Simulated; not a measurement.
**Nudged elastic band, with input and output: Al4Ga4P8H (charge +1) (part 1 of 2)**

- system: Al4Ga4P8H (defect cell, 17 atoms in the cell, total charge +1)
- method: DFT PBE, scalar-relativistic, plane waves, PAW, no spin polarisation

The structure derives from a Materials Project entry. It belongs to a series of runs on one base structure; here: climbing-image band for the jump of H by 0.69 A. Figures and captions count atoms from 1; the log counts them from 0 in places.

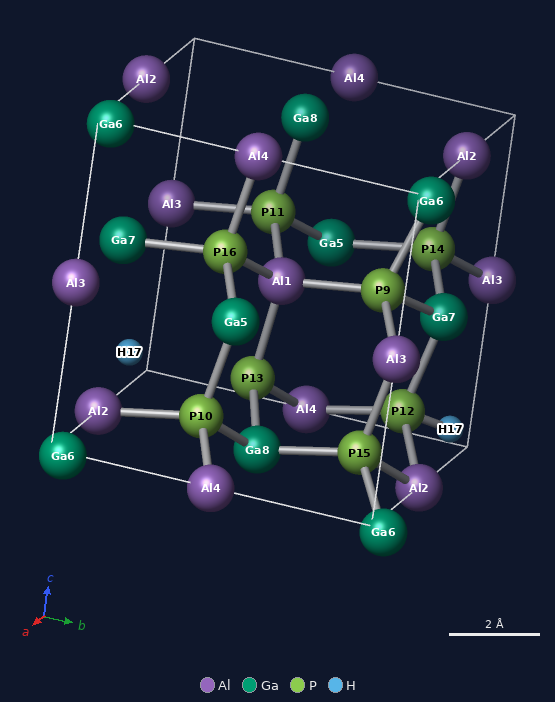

*The structure as given in the input (ball-and-stick view of the cell of the calculation, seen slightly off an axis; atoms are numbered from 1 in the order of the input). An atom can appear more than once, as a periodic image.*

## The input
```yaml
crystal:
  lattice:
    - [3.8960751457, 3.8960751457, 5.5019999399]
    - [3.8960751457, -3.8960751457, -5.5019999399]
    - [-3.8960751457, 3.8960751457, -5.5019999399]
  atoms:
    - { symbol: Al, position: [0.493992471, 0.4945433509, 0.5003901197] }
    - { symbol: Al, position: [0.5130832315, 0.0030115044, -6.19153e-05] }
    - { symbol: Al, position: [0.0125968905, 0.0061615323, 0.5063823651] }
    - { symbol: Al, position: [-0.0161901202, 0.4945944842, -0.0076262621] }
    - { symbol: Ga, position: [-0.0004364762, 0.5015510866, 0.5000619153] }
    - { symbol: Ga, position: [-0.0537542217, 0.0252233094, -0.0266211372] }
    - { symbol: Ga, position: [0.5127713273, 0.0033548941, 0.5143009582] }
    - { symbol: Ga, position: [0.493251049, 0.4937146279, -0.0076217382] }
    - { symbol: P, position: [0.7518107475, 0.8691762254, 0.6202968673] }
    - { symbol: P, position: [0.7468402583, 0.3745153192, 0.1260171928] }
    - { symbol: P, position: [0.2462037753, 0.3754755669, 0.6223536042] }
    - { symbol: P, position: [0.2886803958, 0.8634243701, 0.1450021241] }
    - { symbol: P, position: [0.2504364762, 0.3868191367, 0.1253728567] }
    - { symbol: P, position: [0.253964873, 0.875162776, 0.6280208659] }
    - { symbol: P, position: [0.7511493064, 0.8694095575, 0.1315921276] }
    - { symbol: P, position: [0.7470867874, 0.3754846808, 0.6215153712] }
    - { symbol: H, position: [0.1974146733, -0.0097646566, 0.0986533896] }
total_charge: 1
basis:
  ecutwfc: 420
  xc_grid: 2
kpoints:
  mp_grid: { grid: [3, 3, 3], shift: [0.0, 0.0, 0.0] }
hamiltonian:
  xc: pbe
scf:
  occupations: { method: gaussian, width: 0.02 }
output:
  forces: true
neb:
  images: 5
  f_tol: 0.05
  max_iterations: 70
  order_check: false
  final_atoms:
    - { symbol: Al, position: [0.5002208328, 0.4937854746, 0.5063823651] }
    - { symbol: Al, position: [0.4977792537, 0.0085638581, -0.0076262621] }
    - { symbol: Al, position: [0.0058467688, 0.0063976486, 0.5003901197] }
    - { symbol: Al, position: [-0.0030734196, 0.4868548532, -6.19153e-05] }
    - { symbol: Ga, position: [-0.0014891714, 0.5004983914, 0.5000619153] }
    - { symbol: Ga, position: [-0.0518444465, 0.0271330845, -0.0266211372] }
    - { symbol: Ga, position: [0.5109460641, 0.001529631, 0.5143009582] }
    - { symbol: Ga, position: [0.4986636339, 0.4991272129, -0.0076217382] }
    - { symbol: P, position: [0.7511206418, 0.8684861197, 0.6202968673] }
    - { symbol: P, position: [0.7515018736, 0.3791769345, 0.1260171928] }
    - { symbol: P, position: [0.2468780373, 0.3761498289, 0.6223536042] }
    - { symbol: P, position: [0.281577754, 0.8563217283, 0.1450021241] }
    - { symbol: P, position: [0.26218257, 0.3804428212, 0.1315921276] }
    - { symbol: P, position: [0.2460306904, 0.8744285838, 0.6215153712] }
    - { symbol: P, position: [0.73855372, 0.8749363806, 0.1253728567] }
    - { symbol: P, position: [0.7528580899, 0.3740559928, 0.6280208659] }
    - { symbol: H, position: [0.1084180462, -0.0987612837, 0.0986533896] }
```

Run on 4 threads of Arm Neoverse V1, 24 GiB of memory available, shared host.

Command:
```bash
dft run input.yaml --threads 4 --pin off --max-ram 10240MiB --backend cpu --events-out ev --progress --plain --runs-dir out
```

## The program's output
```
Warning: neb: disabling space-group detection — the band's intermediate images generally break the endpoint symmetry, so no spatial operation reduces the k-mesh or symmetrises the density, except that a semilocal band can use its path's symmetry ahead of convergence; time reversal is kept, so that k and −k are solved as one point where they differ and the mesh holds both, and exact exchange and, on two spinor components, a DFT+U term hold to it where the run has them: on two components no moment then forms, and a state that bears one, which a typed moment (crystal.atoms[].spin; refused beside efield: under a hybrid functional) reaches, can lie lower, under hf by electronvolts; crystal.symmetry.detect: false (a key that needs symmetry detection or time reversal refuses this as the deck is read) with time_reversal: false beside it drops time reversal too
Engine: dft, aarch64-unknown-linux-gnu
Pseudopotentials: kind: paw
Pseudopotential: Al, paw, valence charge 3, recommended cutoff 420 eV (normal), Al.paw
Pseudopotential: Ga, paw, valence charge 13, recommended cutoff 420 eV (normal), Ga.paw
Pseudopotential: P, paw, valence charge 5, recommended cutoff 420 eV (normal), P.paw
Pseudopotential: H, paw, valence charge 1, recommended cutoff 420 eV (normal), H.paw
Functional definition: PBE
  parameter kappa = 0.804
  parameter beta = 0.06672455060314922
  exchange = pbe_x(kappa = kappa, mu = beta*pi^2/3)
  correlation = pbe_c(beta = beta)
parallel-image band execution: 4 concurrent image workers
NEB image 0
Crystal: 17 atoms, lattice volume = 334.068 Å³
Basis set: ecut = 420 eV, 6463 PW (Γ), exchange–correlation on 108×108×108 points (8 copies of the dense FFT grid, shifted against one another)
Bands: 69, of which v1, the nominal top of the filled ones, is band 52 counted from 1 (51 counted from 0)
Symmetry: 1 space group operations
k-points: 14 of 27 (time reversal used)
Non-local potential: Al, projectors of the file, l = 0: 2, l = 1: 2, l = 2: 1
Non-local potential: Ga, projectors of the file, l = 0: 2, l = 1: 2, l = 2: 3, l = 3: 1
Non-local potential: P, projectors of the file, l = 0: 2, l = 1: 2, l = 2: 2
Non-local potential: H, projectors of the file, l = 0: 2, l = 1: 1
PAW form: soft (Blöchl's): semilocal exchange-correlation on the pseudo side does not see the compensation charge
PAW one-centre angular grid: Al, 110 points (default); XC on 64 Gauss nodes
PAW one-centre angular grid: Ga, 590 points (default); XC on 64 Gauss nodes
PAW one-centre angular grid: P, 110 points (default); XC on 64 Gauss nodes
PAW one-centre angular grid: H, 110 points (default); XC on 64 Gauss nodes
Initial density: superposition of atomic densities (neutral atoms scaled as one to the charged cell's electrons: chi_scale 0, normalization atom), corrected by the library's trained network
Initial wavefunctions: pseudopotential atomic-orbital guess
Functional: x = pbe(κ = 0.804, μ = 0.2195149727645171), c = pbe(β = 0.06672455060314922)
SCF iter   1: F=—  HF=-23357.899039 eV  |F-HF|=—  |Δ(HF+E_count)|=         —  Δρ=2.32e-2  dr2=1.88e0  ethr=1.77e-3  ⟨swp⟩=8.6  Hψ=4671  notcnv=0  defer=28
preconditioner: auto → Resta (q_TF=auto, 2.246 Å⁻¹)  ε∞=3.5  [insulator: Δε(μ)=0.967 eV  Ē_g=13.033 eV  σ=0.020 eV  W_gap=1.00  n_scr=58 (ndim 8)  ℏωp=20.7 eV  f_vac=0.000  D(μ)=0.00/eV (n_scr^D=0)  ε∞_Penn≈3.5]
SCF iter   2: F=—  HF=-23357.252145 eV  |F-HF|=—  |Δ(HF+E_count)|=   6.47e-1  Δρ=5.09e-3  dr2=1.14e-1  ethr=1.77e-3  ⟨swp⟩=3.0  Hψ=2001  notcnv=0  defer=156
SCF iter   3: F=—  HF=-23357.164560 eV  |F-HF|=—  |Δ(HF+E_count)|=   8.76e-2  Δρ=3.44e-3  dr2=4.25e-2  ethr=1.10e-4  ⟨swp⟩=2.3  Hψ=1636  notcnv=0  defer=156
SCF iter   4: F=—  HF=-23357.154004 eV  |F-HF|=—  |Δ(HF+E_count)|=   1.06e-2  Δρ=7.58e-4  dr2=1.80e-3  ethr=4.08e-5  ⟨swp⟩=3.1  Hψ=1698  notcnv=0  defer=156
SCF iter   5: F=—  HF=-23357.157259 eV  |F-HF|=—  |Δ(HF+E_count)|=   3.25e-3  Δρ=1.88e-4  dr2=1.80e-4  ethr=1.73e-6  ⟨swp⟩=2.0  Hψ=1601  notcnv=0  defer=156
SCF iter   6: F=—  HF=-23357.157278 eV  |F-HF|=—  |Δ(HF+E_count)|=   1.85e-5  Δρ=5.93e-5  dr2=1.50e-5  ethr=1.73e-7  ⟨swp⟩=2.0  Hψ=1538  notcnv=0  defer=156
SCF iter   7: F=—  HF=-23357.157282 eV  |F-HF|=—  |Δ(HF+E_count)|=   4.08e-6  Δρ=3.89e-5  dr2=4.82e-6  ethr=1.44e-8  ⟨swp⟩=2.0  Hψ=1694  notcnv=0  defer=156
SCF iter   8: F=—  HF=-23357.157281 eV  |F-HF|=—  |Δ(HF+E_count)|=   6.33e-7  Δρ=1.12e-5  dr2=8.49e-7  ethr=4.63e-9  ⟨swp⟩=2.0  Hψ=1538  notcnv=0  defer=156
SCF iter   9: F=-23357.157282 eV  HF=-23357.157282 eV  |F-HF|=7.27e-8  |Δ(HF+E_count)|=   4.26e-7  Δρ=2.96e-6  dr2=4.09e-8  ethr=9.62e-11  ⟨swp⟩=3.7  Hψ=3790  notcnv=0
SCF 1 converged in 9 iterations: F = -23357.157282 eV  dr2 = 4.09e-8
  greatest PAW one-centre occupation: 0.995 electrons in one spin orbital (limit 2), on the Ga atom at site 5 (counted from 0), in its partial waves of l = 2
NSCF: frozen V_eff on 14 k-points
NEB image 6
SCF iter   1: F=—  HF=-23357.899204 eV  |F-HF|=—  |Δ(HF+E_count)|=         —  Δρ=2.32e-2  dr2=1.88e0  ethr=1.77e-3  ⟨swp⟩=8.6  Hψ=4651  notcnv=0  defer=29
SCF iter   2: F=—  HF=-23357.252168 eV  |F-HF|=—  |Δ(HF+E_count)|=   6.47e-1  Δρ=5.09e-3  dr2=1.14e-1  ethr=1.77e-3  ⟨swp⟩=3.0  Hψ=1998  notcnv=0  defer=156
SCF iter   3: F=—  HF=-23357.164567 eV  |F-HF|=—  |Δ(HF+E_count)|=   8.76e-2  Δρ=3.44e-3  dr2=4.25e-2  ethr=1.10e-4  ⟨swp⟩=2.4  Hψ=1641  notcnv=0  defer=156
SCF iter   4: F=—  HF=-23357.154003 eV  |F-HF|=—  |Δ(HF+E_count)|=   1.06e-2  Δρ=7.59e-4  dr2=1.80e-3  ethr=4.09e-5  ⟨swp⟩=3.1  Hψ=1696  notcnv=0  defer=156
SCF iter   5: F=—  HF=-23357.157261 eV  |F-HF|=—  |Δ(HF+E_count)|=   3.26e-3  Δρ=1.87e-4  dr2=1.79e-4  ethr=1.73e-6  ⟨swp⟩=2.0  Hψ=1605  notcnv=0  defer=156
SCF iter   6: F=—  HF=-23357.157277 eV  |F-HF|=—  |Δ(HF+E_count)|=   1.67e-5  Δρ=5.98e-5  dr2=1.51e-5  ethr=1.72e-7  ⟨swp⟩=2.0  Hψ=1538  notcnv=0  defer=156
SCF iter   7: F=—  HF=-23357.157282 eV  |F-HF|=—  |Δ(HF+E_count)|=   4.36e-6  Δρ=3.89e-5  dr2=4.85e-6  ethr=1.45e-8  ⟨swp⟩=2.0  Hψ=1694  notcnv=0  defer=156
SCF iter   8: F=—  HF=-23357.157281 eV  |F-HF|=—  |Δ(HF+E_count)|=   5.82e-7  Δρ=1.14e-5  dr2=8.92e-7  ethr=4.66e-9  ⟨swp⟩=2.0  Hψ=1538  notcnv=0  defer=156
SCF iter   9: F=-23357.157282 eV  HF=-23357.157282 eV  |F-HF|=7.41e-8  |Δ(HF+E_count)|=   4.44e-7  Δρ=3.01e-6  dr2=4.29e-8  ethr=9.62e-11  ⟨swp⟩=3.8  Hψ=3768  notcnv=0
SCF 2 converged in 9 iterations: F = -23357.157282 eV  dr2 = 4.29e-8
[... from here on the iterations of each SCF are left out, up to the last one ...]
NSCF: frozen V_eff on 14 k-points
NEB end point (image 0): max|allowed force component| = 9.635e-3 eV/Å (the criterion of neb.relax_end_points is 1.000e-2)
NEB end point (image 6): max|allowed force component| = 9.634e-3 eV/Å (the criterion of neb.relax_end_points is 1.000e-2)
NEB image 1
preconditioner: auto → Resta (q_TF=auto, 2.246 Å⁻¹)  ε∞=3.5  [insulator: Δε(μ)=0.962 eV  Ē_g=13.039 eV  σ=0.020 eV  W_gap=1.00  n_scr=58 (ndim 8)  ℏωp=20.7 eV  f_vac=0.000  D(μ)=0.00/eV (n_scr^D=0)  ε∞_Penn≈3.5]
SCF 3 converged in 9 iterations: F = -23357.152809 eV  dr2 = 4.00e-8
NEB image 2
preconditioner: auto → Resta (q_TF=auto, 2.246 Å⁻¹)  ε∞=3.5  [insulator: Δε(μ)=0.958 eV  Ē_g=13.043 eV  σ=0.020 eV  W_gap=1.00  n_scr=58 (ndim 8)  ℏωp=20.7 eV  f_vac=0.000  D(μ)=0.00/eV (n_scr^D=0)  ε∞_Penn≈3.5]
SCF 4 converged in 9 iterations: F = -23357.145575 eV  dr2 = 4.19e-8
NEB image 3
preconditioner: auto → Resta (q_TF=auto, 2.246 Å⁻¹)  ε∞=3.5  [insulator: Δε(μ)=0.957 eV  Ē_g=13.044 eV  σ=0.020 eV  W_gap=1.00  n_scr=58 (ndim 8)  ℏωp=20.7 eV  f_vac=0.000  D(μ)=0.00/eV (n_scr^D=0)  ε∞_Penn≈3.5]
SCF 5 converged in 9 iterations: F = -23357.142342 eV  dr2 = 4.51e-8
NEB image 4
preconditioner: auto → Resta (q_TF=auto, 2.246 Å⁻¹)  ε∞=3.5  [insulator: Δε(μ)=0.959 eV  Ē_g=13.043 eV  σ=0.020 eV  W_gap=1.00  n_scr=58 (ndim 8)  ℏωp=20.7 eV  f_vac=0.000  D(μ)=0.00/eV (n_scr^D=0)  ε∞_Penn≈3.5]
SCF 6 converged in 9 iterations: F = -23357.145575 eV  dr2 = 4.08e-8
NEB image 5
SCF 7 converged in 9 iterations: F = -23357.152809 eV  dr2 = 4.08e-8
NEB iter   1: max|band force component| = 4.984e-1 eV/Å  barrier→ = 0.0149 eV  barrier← = 0.0149 eV  CI = image 3  Δτ_max = 0.0200 Å  (63 SCF iters)
NEB image 1
Initial density: handed on by an earlier stage of this run
Initial wavefunctions: those handed on with the density
preconditioner: auto → Resta (q_TF=auto, 2.246 Å⁻¹)  ε∞=3.9  [insulator: Δε(μ)=0.971 eV  Ē_g=12.242 eV  σ=0.020 eV  W_gap=1.00  n_scr=58 (ndim 8)  ℏωp=20.7 eV  f_vac=0.000  D(μ)=0.00/eV (n_scr^D=0)  ε∞_Penn≈3.9]
SCF 8 converged in 6 iterations: F = -23357.155916 eV  dr2 = 3.33e-8
NEB image 2
preconditioner: auto → Resta (q_TF=auto, 2.246 Å⁻¹)  ε∞=3.9  [insulator: Δε(μ)=0.963 eV  Ē_g=12.245 eV  σ=0.020 eV  W_gap=1.00  n_scr=58 (ndim 8)  ℏωp=20.7 eV  f_vac=0.000  D(μ)=0.00/eV (n_scr^D=0)  ε∞_Penn≈3.9]
SCF 9 converged in 6 iterations: F = -23357.153600 eV  dr2 = 8.39e-8
NEB image 3
preconditioner: auto → Resta (q_TF=auto, 2.246 Å⁻¹)  ε∞=3.9  [insulator: Δε(μ)=0.960 eV  Ē_g=12.247 eV  σ=0.020 eV  W_gap=1.00  n_scr=58 (ndim 8)  ℏωp=20.7 eV  f_vac=0.000  D(μ)=0.00/eV (n_scr^D=0)  ε∞_Penn≈3.9]
SCF 10 converged in 7 iterations: F = -23357.152550 eV  dr2 = 1.02e-8
NEB image 4
SCF 11 converged in 6 iterations: F = -23357.153600 eV  dr2 = 8.32e-8
NEB image 5
SCF 12 converged in 6 iterations: F = -23357.155916 eV  dr2 = 3.34e-8
NEB iter   2: max|band force component| = 1.616e-1 eV/Å  barrier→ = 0.0047 eV  barrier← = 0.0047 eV  CI = image 3  Δτ_max = 0.0142 Å  (31 SCF iters)
NEB image 1
preconditioner: auto → Resta (q_TF=auto, 2.246 Å⁻¹)  ε∞=3.9  [insulator: Δε(μ)=0.970 eV  Ē_g=12.242 eV  σ=0.020 eV  W_gap=1.00  n_scr=58 (ndim 8)  ℏωp=20.7 eV  f_vac=0.000  D(μ)=0.00/eV (n_scr^D=0)  ε∞_Penn≈3.9]
SCF 13 converged in 5 iterations: F = -23357.156445 eV  dr2 = 2.36e-8
NEB image 2
preconditioner: auto → Resta (q_TF=auto, 2.246 Å⁻¹)  ε∞=3.9  [insulator: Δε(μ)=0.960 eV  Ē_g=12.244 eV  σ=0.020 eV  W_gap=1.00  n_scr=58 (ndim 8)  ℏωp=20.7 eV  f_vac=0.000  D(μ)=0.00/eV (n_scr^D=0)  ε∞_Penn≈3.9]
SCF 14 converged in 5 iterations: F = -23357.154908 eV  dr2 = 5.31e-8
NEB image 3
preconditioner: auto → Resta (q_TF=auto, 2.246 Å⁻¹)  ε∞=3.9  [insulator: Δε(μ)=0.957 eV  Ē_g=12.245 eV  σ=0.020 eV  W_gap=1.00  n_scr=58 (ndim 8)  ℏωp=20.7 eV  f_vac=0.000  D(μ)=0.00/eV (n_scr^D=0)  ε∞_Penn≈3.9]
SCF 15 converged in 5 iterations: F = -23357.154196 eV  dr2 = 6.12e-8
NEB image 4
SCF 16 converged in 5 iterations: F = -23357.154908 eV  dr2 = 5.25e-8
NEB image 5
iter 1 solved again at ethr=2.24e-7 eV; its pass at ethr=3.10e-3 eV (dr2=2.33e-4 eV) is discarded
SCF iter   1: F=—  HF=-23357.156480 eV  |F-HF|=—  |Δ(HF+E_count)|=         —  Δρ=3.85e-4  dr2=2.59e-4  ethr=2.24e-7  ⟨swp⟩=3.0  Hψ=3604  notcnv=0
SCF iter   2: F=—  HF=-23357.156434 eV  |F-HF|=—  |Δ(HF+E_count)|=   4.62e-5  Δρ=1.96e-4  dr2=6.19e-5  ethr=2.24e-7  ⟨swp⟩=1.9  Hψ=1122  notcnv=0
SCF iter   3: F=—  HF=-23357.156445 eV  |F-HF|=—  |Δ(HF+E_count)|=   1.12e-5  Δρ=1.90e-5  dr2=1.04e-6  ethr=5.95e-8  ⟨swp⟩=2.4  Hψ=1632  notcnv=0
SCF iter   4: F=—  HF=-23357.156445 eV  |F-HF|=—  |Δ(HF+E_count)|=   1.07e-7  Δρ=7.88e-6  dr2=1.79e-7  ethr=9.62e-11  ⟨swp⟩=6.2  Hψ=3810  notcnv=0
SCF iter   5: F=-23357.156445 eV  HF=-23357.156445 eV  |F-HF|=1.91e-8  |Δ(HF+E_count)|=   1.23e-7  Δρ=2.77e-6  dr2=2.37e-8  ethr=9.62e-11  ⟨swp⟩=5.0  Hψ=3449  notcnv=0
SCF 17 converged in 5 iterations: F = -23357.156445 eV  dr2 = 2.37e-8
NEB image 1
NSCF: frozen V_eff on 14 k-points
NEB image 2
NSCF: frozen V_eff on 14 k-points
NEB image 4
NSCF: frozen V_eff on 14 k-points
NEB image 5
NSCF: frozen V_eff on 14 k-points
NEB image 3
NSCF: frozen V_eff on 14 k-points
the band table was solved once a step of the walk had ended and its energy, with any forces and stress, was formed, with the checks that follow a solve (4597 applications of the Hamiltonian). They found nothing against the state; the energy, forces and stress were not computed again (output.eigenvalues in the input reference)
NEB iter   3: max|band force component| = 2.944e-2 eV/Å  barrier→ = 0.0031 eV  barrier← = 0.0031 eV  CI = image 3  Δτ_max = 0.0000 Å  (25 SCF iters)
```

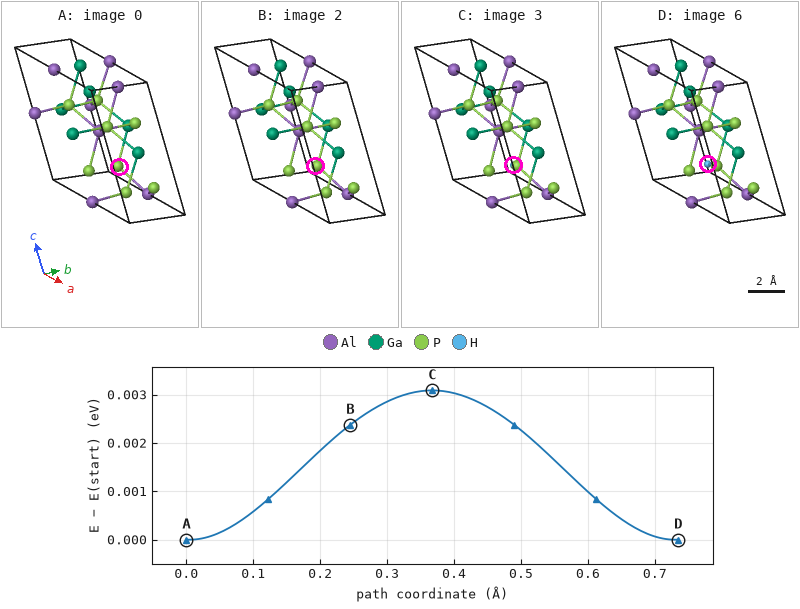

*Images of the last band (counted from 0; ball-and-stick, simulation cell, seen at an oblique angle), with the moving atom and its periodic copies ringed, above the energy along the path; the line is a cubic interpolation that uses the forces.*

The highest image is number 3, 0.003 eV above the start and 0.003 eV above the end (the climbing image); start and end have the same energy. The path is 0.73 Å long, and H17 moves most (0.69 Å). The band converged in 3 iterations.

```
SCF converged after 5 iterations
Free energy (F): -23357.154196 eV
Harris-Foulkes:  -23357.154197 eV  (|F-HF|=5.65e-8)
Internal energy: -23357.154196 eV  (E = F + TS)
E sigma→0 (E₀):  -23357.154196 eV
Fermi energy:    6.181610 eV
--- Per-component energies (eV) ---
  E_band       = -278.488874
  E_kinetic    = 1121.713195
  E_local      = -10450.638066  (includes V_loc(G=0)·N_el)
  E_nonlocal   = 2013.184499
  E_hartree    = 4797.325268
  E_xc         = -928.246584
  E_vxc        = -834.860330  (∫ρ·V_xc dr)
  E_paw        = -14381.537715  (= ΣΔE_a)
  E_vpaw       = -1722.523152  (= ΣTr[D̂ρ^β])
  E_aug_tail   = -0.001708  (compensation charges beyond the density's cutoff)
  E_ewald      = -5528.953085
  E_smearing   = -0.000000  (= −TS)
  E_closure    = -0.000000  (closes the sum)
  E_deformation_potential = 12.520157  (in the stress; not in F)
  Σ components = -23357.154196   (vs F -23357.154196, Δ=0.00e0)
--- Forces (eV/Å), atoms counted from 1 ---
  atom   1  Al    -0.00033239     0.00097206     0.00155375
  atom   2  Al     0.00221588    -0.00392857    -0.00313395
  atom   3  Al     0.00033243     0.00097202     0.00155376
  atom   4  Al    -0.00221582    -0.00392862    -0.00313383
  atom   5  Ga     0.00000004    -0.00330860    -0.00420475
  atom   6  Ga     0.00000002     0.00155936     0.01724192
  atom   7  Ga    -0.00000002     0.00336992     0.00422113
  atom   8  Ga    -0.00000002     0.00099263     0.00139158
  atom   9  P     -0.00000006     0.00650990    -0.00015471
  atom  10  P      0.00000004     0.00054409    -0.00004083
  atom  11  P      0.00000008    -0.00059328    -0.00054499
  atom  12  P     -0.00000009     0.00926596     0.01763084
  atom  13  P      0.00353205    -0.00075703    -0.00307403
  atom  14  P     -0.00037678    -0.00098519     0.00161568
  atom  15  P     -0.00353198    -0.00075697    -0.00307394
  atom  16  P      0.00037671    -0.00098518     0.00161554
  atom  17  H      0.00000001    -0.00891543    -0.02944113
  max |Σ_I F_I| component: 2.71e-5 eV/Å
--- Band table (eV; the first three rows and the last of 14) ---
```
